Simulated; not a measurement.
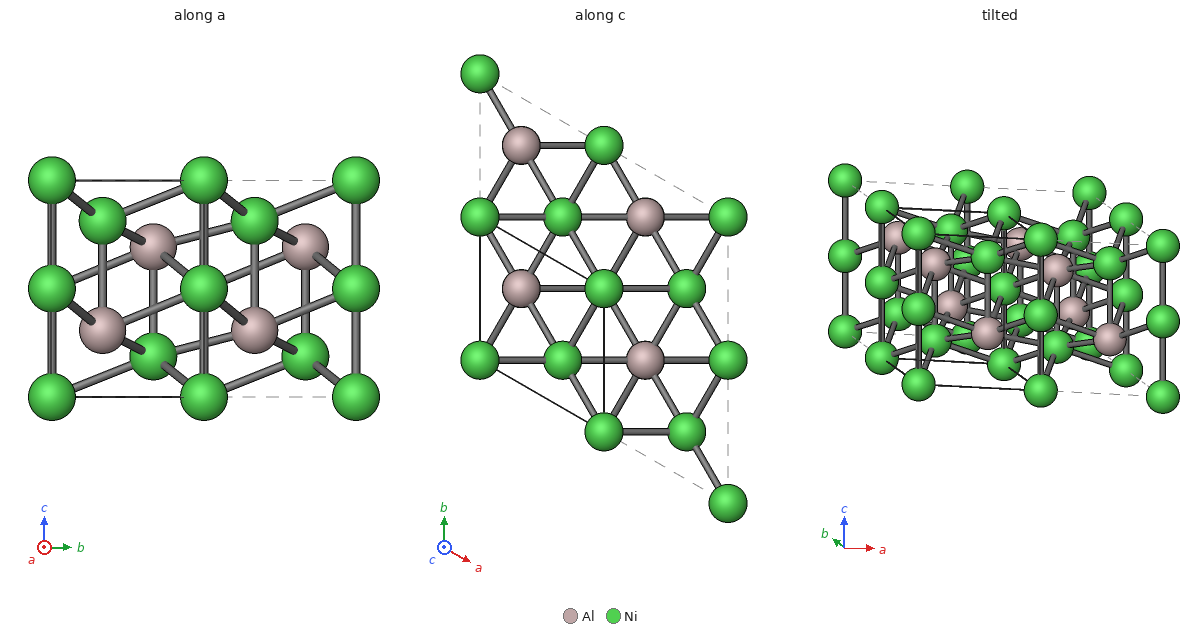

An orthographic ball-and-stick view of the structure, along the a axis, along the c axis and slightly off an axis. The picture spans 2×2×1 cells, one conventional unit cell being drawn with solid lines.

Summary of the structure:

- The stoichiometry is AlNi$_{2}$.
- The atoms follow space group P-3m1 (No. 164); the Bravais lattice is primitive hexagonal.
- The cell holds 6 atoms (2 Al, 4 Ni), Z = 2.
- The numbers of neighbours within bonding distance are Al 8 and Ni 8.

It goes back to a structure listed in the Materials Project. The cell was then strained or its atoms displaced on purpose. The atoms were relaxed in a fixed cell with DFT PBEsol, scalar-relativistic, plane waves, PAW.

The PBEsol relaxation behind this (6 atoms in its input) took 8.6 min of wall time on 2 threads of Arm Neoverse V1, with a peak memory of 1.4 GiB. The host was shared with other jobs. The program was a development build.
